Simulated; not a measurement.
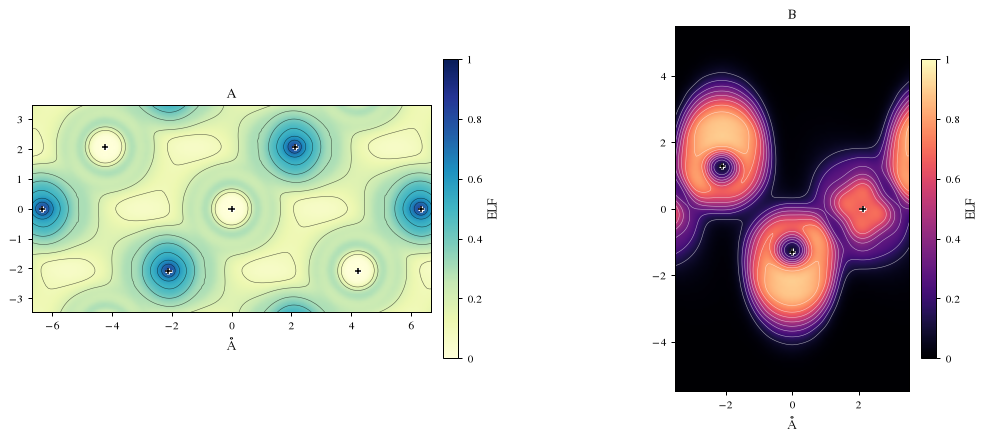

The ELF of 2 systems, each on a plane through atoms (crosses mark nuclei in the plane).

Method: DFT LDA, scalar-relativistic, plane waves, PAW.

System 1: PtSe2 (slab), the (110) plane of the calculation cell, a cut from vacuum to vacuum. 

```cif
data_structure
_symmetry_space_group_name_H-M 'P 1'
_symmetry_Int_Tables_number 1
_cell_length_a 3.6727
_cell_length_b 3.6727
_cell_length_c 31.1215
_cell_angle_alpha 90.000
_cell_angle_beta 90.000
_cell_angle_gamma 120.000
_cell_volume 363.54
loop_
_atom_site_label
_atom_site_type_symbol
_atom_site_fract_x
_atom_site_fract_y
_atom_site_fract_z
_atom_site_occupancy
Se1 Se 0.66667 0.33333 0.45851 1
Pt1 Pt 0.00000 0.00000 0.50000 1
Se2 Se 0.33333 0.66667 0.54149 1
```

System 2: InHg, the (110) plane of the conventional cell. Space group R-3m; computed without spin polarisation.

> Match each panel to its system.

Panel A is system 2, InHg: the plane holds In and Hg. In–Hg (2.96 Å): the ELF is about 0.30 at the midpoint (no shared electron pair shows on this line). Panel B is system 1, PtSe2: the plane holds Se and Pt. Pt–Se (2.48 Å): the ELF is about 0.50 at the midpoint.

Of two timed runs behind this (LDA cell relaxation; inputs of 2 to 3 atoms), the shorter needed 58 s of wall time and the longer 59 s, on one thread of AMD EPYC 9R14 (Zen 4) or Intel Xeon Platinum 8488C (Sapphire Rapids). The hosts were shared with other jobs. The program was a development build.
